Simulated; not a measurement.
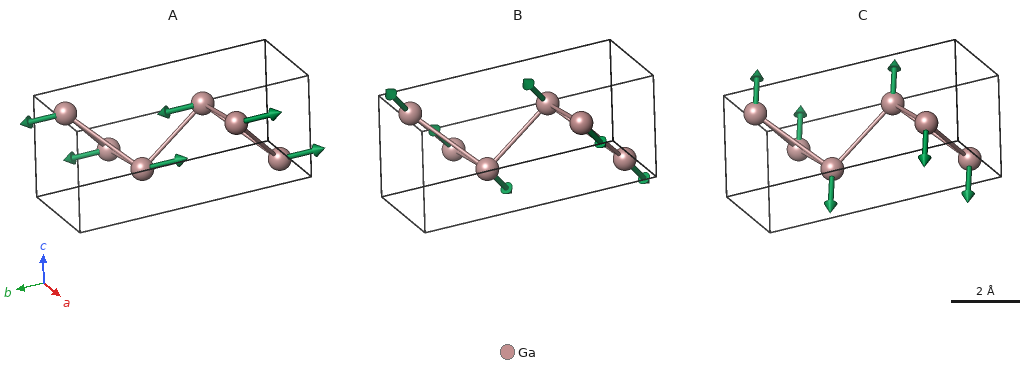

Three optical modes of crystalline Ga at the zone centre, in no order. The green arrows give the relative displacements of the atoms. A ball-and-stick model of the conventional cell (2 times the calculation's cell), seen from a free direction. Lengths and directions refer to the drawn axes.

Level of theory: DFT LDA, scalar-relativistic, plane waves, PAW. (plane-wave cutoff 420 eV; k-point mesh 16 × 16 × 12; occupations fermi dirac; smearing width 0.15 eV; no spin polarisation)

The frequencies depend somewhat on the k-mesh and the smearing.

Rank the modes by frequency, softest first.

Answer. B (47 cm⁻¹), C (126 cm⁻¹), A (196 cm⁻¹). B, B_g: All motion is roughly along a; atoms of one kind move against one another, with no net shift of their sublattice. C, B_g: All motion is roughly along [1 0 3]; atoms of one kind move against one another, with no net shift of their sublattice. A, A_g: All motion is along b; atoms of one kind move against one another, with no net shift of their sublattice. The crystal is metallic in this run.

Cost: a run of the LDA phonon calculation behind this took 3.5 min on one thread of Arm Neoverse V1, with a peak memory of 1.7 GiB. Launch command: `dft run input.yaml --threads 1 --pin off --max-ram 3072MiB --backend cpu --events-out ev --progress --plain --runs-dir out`. The host was shared, and the program was a development build.
